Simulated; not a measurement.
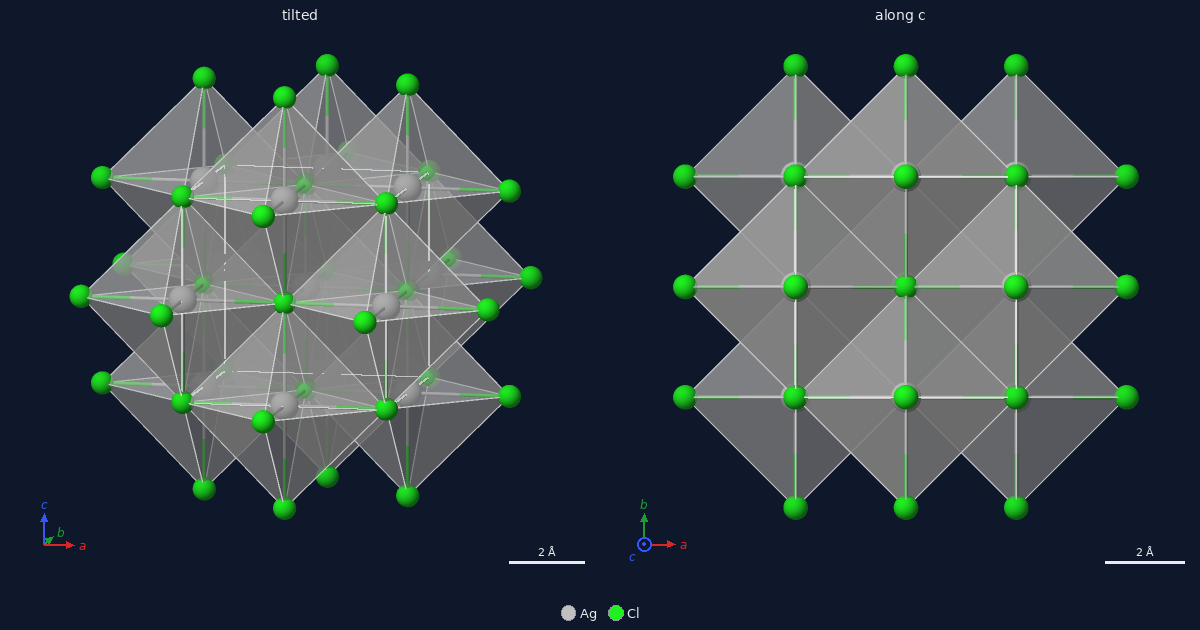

An orthographic polyhedral view of the structure, slightly off an axis and along the c axis. Lines trace the edges of the conventional unit cell. Some atoms of the next cells are drawn as well.

AgCl, space group Fm-3m (No. 225), a = 5.60 Å, b = 5.60 Å, c = 5.60 Å, α = 90.00°, β = 90.00°, γ = 90.00°.

Level of theory: DFT PBEsol, scalar-relativistic, plane waves, PAW. Settings were a cutoff energy of 420 eV, k-points about 0.24 Å⁻¹ apart, Gaussian smearing of 0.02 eV, no spin polarisation.

### Metal or not?

A semiconductor at this level, with a gap of 0.74 eV on the k-mesh (the true edges may lie between mesh points, so the gap can be somewhat smaller).

### Under what pressure is the structure?

The computed pressure is -3.7 GPa (stretched: it would shrink).

The cell started as a structure as deposited in the Crystallography Open Database. The cell was then strained or its atoms displaced on purpose. An electronic-structure calculation with the program was run on it.

The PBEsol single point behind this (2 atoms in its input) took 3.2 s (wall time) on one thread (processor not recorded). The command was `dft run input.yaml --threads 1 --pin off --max-ram 1331MiB --backend cpu --events-out ev --progress --plain --runs-dir out`. The program was a development build.
